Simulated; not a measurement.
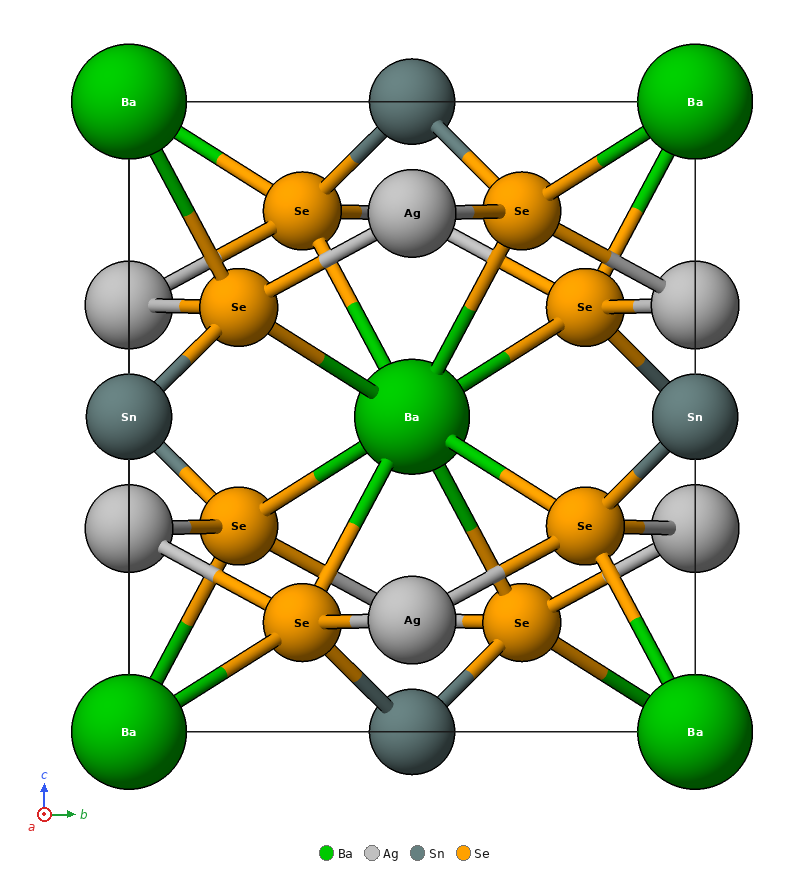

The crystal in a ball-and-stick representation, seen along the a axis. Lines trace the edges of the conventional unit cell.

Unit-cell dimensions: a = 7.14 Å, b = 7.59 Å, c = 8.45 Å, α = 90.00°, β = 90.00°, γ = 90.00°.

The composition is BaAg2SnSe4.

Q: Give the crystal system and centring.

A: Body-centred orthorhombic.

Q: What are the neighbours of Ba?

A: Each Ba has eight Se at about 3.5 Å. Not all metal-metal contacts are counted.

Q: What extended units do the bonds make?

A: The bonds build a three-dimensional framework.

It goes back to a measured structure from the Crystallography Open Database. Earlier steps of the study may have refined or changed the cell and positions. A calculation with the program used it as input.
